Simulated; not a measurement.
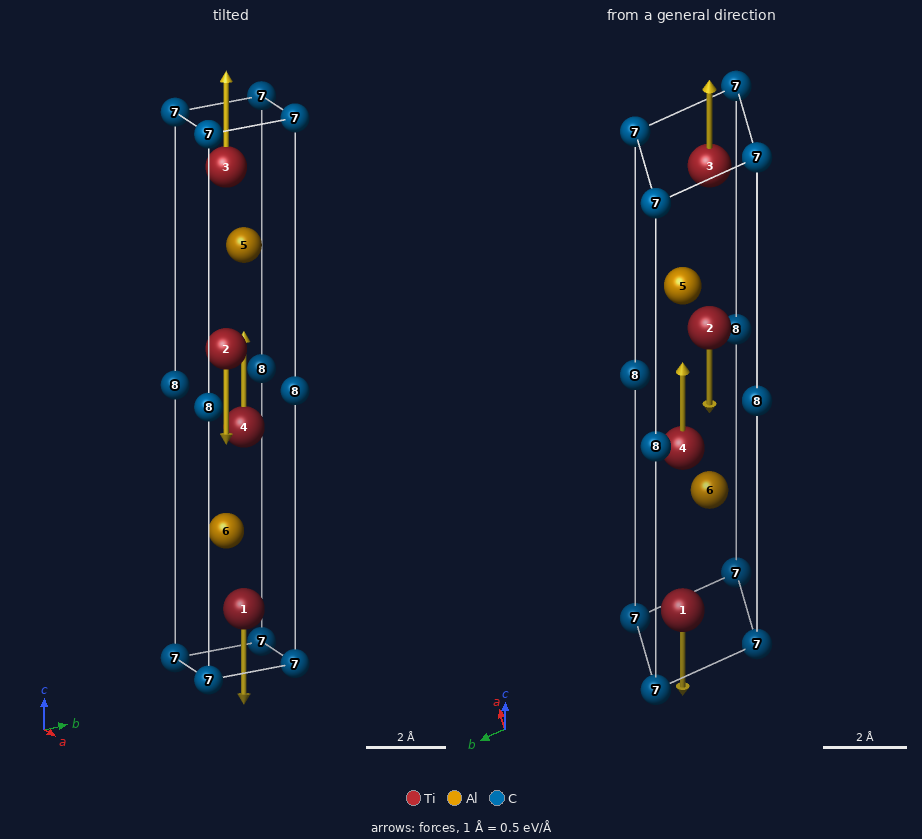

Crystal structure, spheres-only style, seen slightly off an axis and from a general direction. One simulation cell is framed, with atoms on its boundary repeated. The arrows are the computed forces on the atoms.

System: Ti$_{2}$AlC. The calculation: unnamed code, DFT PBEsol, scalar-relativistic, plane waves, PAW, with E_cut = 420 eV, an 18×18×4 mesh of k-points, Gaussian smearing of 0.15 eV, no spin polarisation.

Is this an equilibrium geometry?

No. The atoms still feel forces of up to about 1 eV/Å, far above a usual threshold of 0.01 to 0.03 eV/Å.

Name the atom under the greatest force.

All Ti atoms, about 1 eV/Å.

Its origin is a structure listed in the Materials Project. The cell was then strained or its atoms displaced on purpose. An electronic-structure calculation with the program was run on it.

Run time: the PBEsol single point behind this (8 atoms in its input) took 4.4 s of wall time on 2 threads of AMD EPYC 9R45 (Zen 5), with a peak memory of 0.72 GiB. The host was shared with other jobs. The program was a development build.
